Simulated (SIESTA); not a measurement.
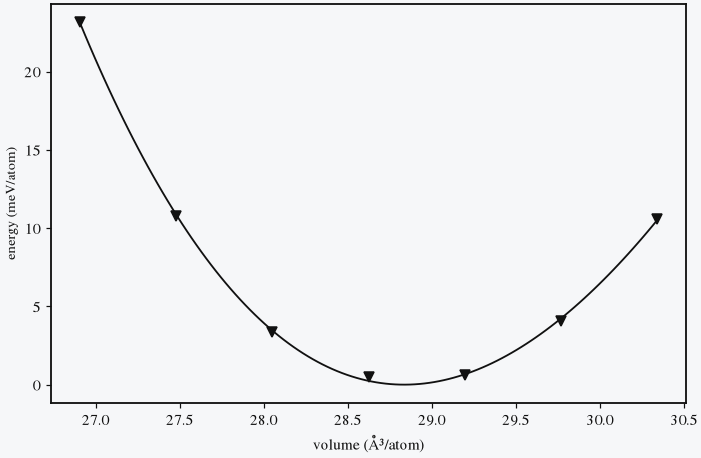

Calculation (SIESTA 5.4.2): DFT in numerical atomic orbitals with pseudopotentials, no spin polarisation; energies at scaled volumes of the given cell, shape and fractions fixed, counted from the fit's minimum, third-order Birch-Murnaghan fit. Level: PBE with D3(BJ).

k mesh 8×8×8; occupations Fermi–Dirac; smearing width 0.05 eV; potentials PseudoDojo 0.4 standard, converted to PSML, two zetas on semicore shells; program settings basis DZP, mesh cutoff 800 Ry.

Cell as given: a = 4.326 Å, b = 4.326 Å, c = 4.326 Å, α = 60.00°, β = 60.00°, γ = 60.00°; 2 atoms.

Caption: Energy against volume for GaSb, space group F-43m (No. 216).

A third-order Birch–Murnaghan fit gives V0 = 28.84 Å³/atom, B0 = 48.5 GPa and B′ = 6.3. The energy is 23.15 meV/atom at volume 26.91 Å³/atom and 10.60 meV/atom at 30.34 Å³/atom; the lowest computed point is at volume 28.62 Å³/atom (0.46 meV/atom).

Note: mulliken charges mean little with such far-reaching orbitals.

The PBE+D3(BJ) equation of state behind this (2 atoms in its input) took 14 min (wall time) on one thread of Intel Xeon Platinum 8259CL (Skylake/Cascade Lake). The host was shared with other jobs, which can slow a run.
